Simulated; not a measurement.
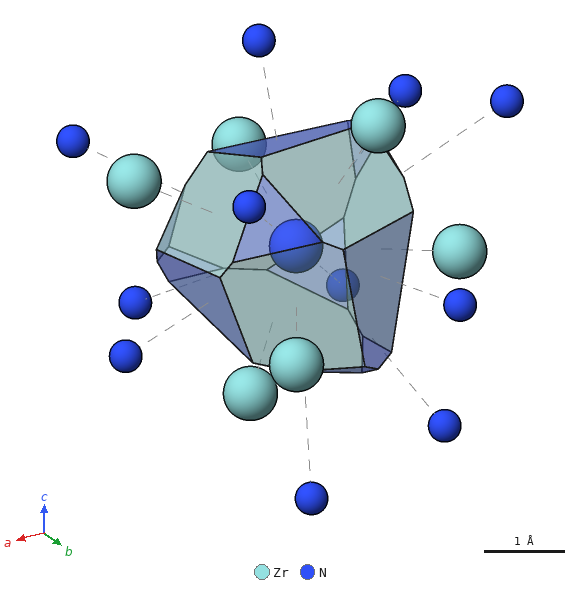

The polyhedron is the computed Voronoi (Dirichlet) cell of the central atom: each face lies in the plane that bisects the line to a neighbour. Central atom: N (16c) in Zr3N4; faces take the colour of the neighbour behind them. Origin: coordinates from a relaxation with DFT, PBE, plane waves, PAW.

Zr3N4, space group I-43d (No. 220), a = 6.783 Å, b = 6.783 Å, c = 6.783 Å, α = 90.00°, β = 90.00°, γ = 90.00°

```
site  Wyckoff       x       y       z
  Zr      12a  0.3750  0.0000  0.2500
   N      16c  0.0670  0.0670  0.0670
```

Which neighbours share a face with the central atom?

Answer. 6 Zr (74 % of the solid angle) and 11 N (26 % of the solid angle).

What is the volume of this Voronoi cell?

Answer. 11.5 Å³, against a mean of 11.1 Å³ per atom in this structure.

Give the Voronoi index ⟨n3,n4,n5,n6,…⟩ (numbers of faces with 3, 4, 5, 6 … edges).

Answer. 17 faces, index ⟨2,6,3,0,3,3⟩.

The PBE relaxation behind this (14 atoms in its input) took 2 min on one NVIDIA H100 GPU, with 2 threads of AMD EPYC 7R13 (Zen 3). The host was shared, so the time is rough. The program was a development build.
